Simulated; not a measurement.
The structure in question:

```
In P
1.0
     4.05302    0.00000    0.00000
    -2.02651    3.51002    0.00000
     0.00000    0.00000   10.55737
In P
3 3
Direct
  0.66667 0.33333 0.32990
  0.33333 0.66667 0.66323
  0.00000 0.00000 0.99656
  0.66667 0.33333 0.08677
  0.33333 0.66667 0.42011
  0.00000 0.00000 0.75344
```

### Summarise the structure in words.

The formula is InP. The lattice is rhombohedral (trigonal R) and the space group R3m (No. 160). With Z = 3, the cell contains 3 In, 3 P. Each In atom has four P in a tetrahedral arrangement at 2.53 to 2.57 Å around it. About every P there are four In in a tetrahedral arrangement at 2.53 to 2.57 Å. The bonds build a three-dimensional framework.

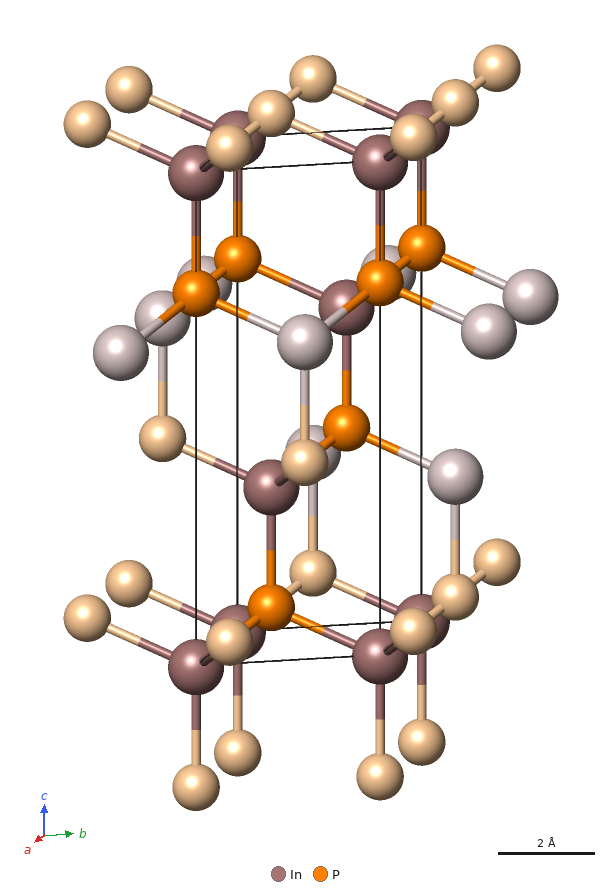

Crystal structure, ball-and-stick style, seen slightly off an axis. The wireframe shows the conventional unit cell. Bonds that leave the box are completed with the atoms at their other ends, in fainter colours.

Starting structure: a structure based on an entry of the Crystallography Open Database. The cell was then strained or its atoms displaced on purpose. An electronic-structure calculation with the program was run on it.

The PBE single point behind this (2 atoms in its input) needed 8.4 s on one thread of AMD EPYC 9R45 (Zen 5), with a peak memory of 0.52 GiB. The command was `dft run input.yaml --threads 1 --pin off --max-ram 2560MiB --backend cpu --events-out ev --progress --plain --runs-dir out`. The host was shared with other jobs. The program was a development build.
